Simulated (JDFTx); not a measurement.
# Relaxation of cell and atoms of TiCo

The run: relaxation of cell and atoms of TiCo (Pm-3m, 2 atoms in the cell). Method and program: Kohn-Sham DFT of a periodic cell, PBE, PseudoDojo-SR-PBE-0.5-standard (JDFTx 1.7.0 (patched build)).

The structure derives from a Materials Project entry. The run did not end well.

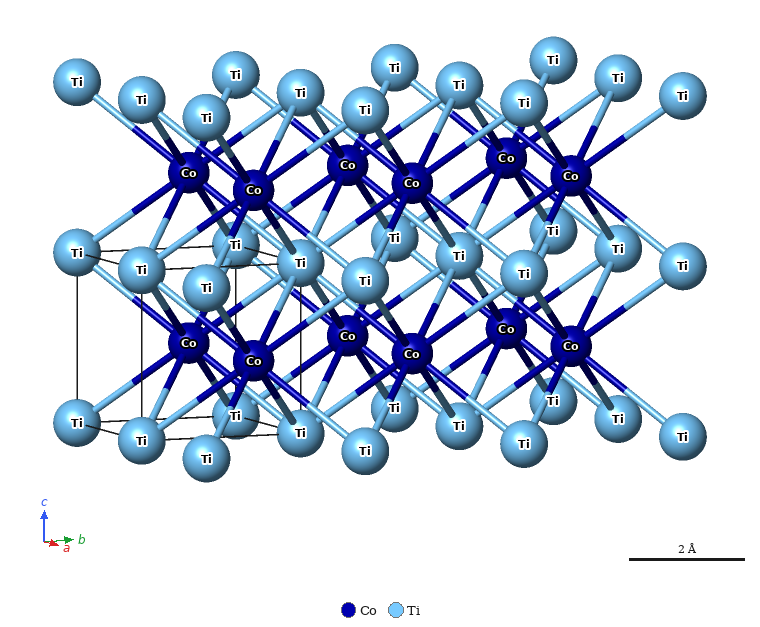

*The structure (ball-and-stick view of the cell of the calculation, repeated 2 × 3 × 2, seen at an oblique angle). An atom can appear more than once, as a periodic image.*

Near neighbours in the periodic cell (some may lie outside the picture): Co has 8 Ti at 2.59 Å; Ti has 8 Co at 2.59 Å.

The input
```
include TiCo.lattice
coords-type Lattice
include TiCo.ionpos

ion-species pseudo/Co.upf
ion-species pseudo/Ti.upf
elec-cutoff 48 384
elec-ex-corr gga-PBE
kpoint-folding 3 3 3
elec-smearing Fermi 0.0018374661
elec-n-bands 25
spintype z-spin
initial-magnetic-moments Co 3.5 Ti 2.5
elec-initial-magnetization 6 no
electronic-SCF nIterations 100 energyDiffThreshold 1e-09
electronic-minimize nIterations 30 energyDiffThreshold 1e-7
forces-output-coords Cartesian
lattice-minimize nIterations 40 energyDiffThreshold 1e-6

dump-name run.$VAR
dump End Ecomponents EigStats BandEigs Kpoints Forces Stress ElecDensity Dtot
```

File TiCo.lattice
```
lattice \
    5.6429319488     0.0000000000     0.0000000000 \
    0.0000000000     5.6429319488     0.0000000000 \
    0.0000000000     0.0000000000     5.6429319488
```

File TiCo.ionpos
```
ion Co     0.5000000000     0.5000000000     0.5000000000 1
ion Ti     0.0000000000     0.0000000000     0.0000000000 1
```

Command:
```bash
jdftx -c 1 -i TiCo.in -o TiCo.out
```

Log
```
*************** JDFTx 1.7.0 (patched build) ***************

Input parsed successfully to the following command list (including defaults):
[... the input with its defaults ...]

---------- Setting up symmetries ----------

Found 48 point-group symmetries of the bravais lattice
Found 48 space-group symmetries with basis
Applied RMS atom displacement 0 bohrs to make symmetries exact.

---------- Initializing the Grid ----------
R =
[      5.64293            0            0  ]
[            0      5.64293            0  ]
[            0            0      5.64293  ]
unit cell volume = 179.686
G =
[    1.11346          0          0  ]
[          0    1.11346          0  ]
[          0          0    1.11346  ]
Minimum fftbox size, Smin = [  52  52  52  ]
Chosen fftbox size, S = [  54  54  54  ]

---------- Initializing tighter grid for wavefunction operations ----------
R =
[      5.64293            0            0  ]
[            0      5.64293            0  ]
[            0            0      5.64293  ]
unit cell volume = 179.686
G =
[    1.11346          0          0  ]
[          0    1.11346          0  ]
[          0          0    1.11346  ]
Minimum fftbox size, Smin = [  36  36  36  ]
Chosen fftbox size, S = [  36  36  36  ]

---------- Exchange Correlation functional ----------
Initalized PBE GGA exchange.
Initalized PBE GGA correlation.

---------- Setting up pseudopotentials ----------
Width of ionic core gaussian charges (only for fluid interactions / plotting) set to 0

Reading pseudopotential file 'pseudo/Co.upf':
  'Co' pseudopotential, 'PBE' functional
  Generated using ONCVPSP code by D. R. Hamann
  17 valence electrons, 4 orbitals, 6 projectors, 1001 radial grid points, with lMax = 2
    3S    l: 0   occupation:  2.0   eigenvalue: -3.763303
    3P    l: 1   occupation:  6.0   eigenvalue: -2.412101
    3D    l: 2   occupation:  7.0   eigenvalue: -0.301498
    4S    l: 0   occupation:  2.0   eigenvalue: -0.201022
  Core radius for overlap checks: 1.60 bohrs.

Reading pseudopotential file 'pseudo/Ti.upf':
  'Ti' pseudopotential, 'PBE' functional
  Generated using ONCVPSP code by D. R. Hamann
  12 valence electrons, 4 orbitals, 6 projectors, 1001 radial grid points, with lMax = 2
    3S    l: 0   occupation:  2.0   eigenvalue: -2.301740
    3P    l: 1   occupation:  6.0   eigenvalue: -1.428110
    3D    l: 2   occupation:  2.0   eigenvalue: -0.156511
    4S    l: 0   occupation:  2.0   eigenvalue: -0.164159
  Core radius for overlap checks: 1.61 bohrs.

Initialized 2 species with 2 total atoms.

Folded 1 k-points by 3x3x3 to 27 k-points.

---------- Setting up k-points, bands, fillings ----------
Reduced to 4 k-points under symmetry.
Computing the number of bands and number of electrons
Calculating initial fillings.
nElectrons:  29.000000   nBands: 25   nStates: 8

----- Setting up reduced wavefunction bases (one per k-point) -----
average nbasis = 2850.259 , ideal nbasis = 2854.107

---------- Setting up ewald sum ----------
Optimum gaussian width for ewald sums = 2.005595 bohr.
Real space sum over 1331 unit cells with max indices [  5  5  5  ]
Reciprocal space sum over 2197 terms with max indices [  6  6  6  ]

---------- Allocating electronic variables ----------
Initializing wave functions:  linear combination of atomic orbitals
Note: number of bands (25) exceeds available atomic orbitals (20)
Co (M=3.5) pseudo-atom majority spin occupations: Insufficient atomic orbitals to occupy 10.25 electrons (0.25 excess electrons) [per spin channel].
Failed.
```

What the run reported

- outcome: ended with an error
- space group (tolerance 0.01 Å): Pm-3m (221)
- hardware: 1 thread of Intel Xeon (Granite Rapids), 32 GiB of memory available, shared host
- wall time: 0.54 s
- peak memory: 0.05 GiB

What went wrong

Settings noted for this run: magnetic_order set to ferromagnetic start, larger moments. The run ended with an error. Points of doubt noted for this run: coarse mesh.
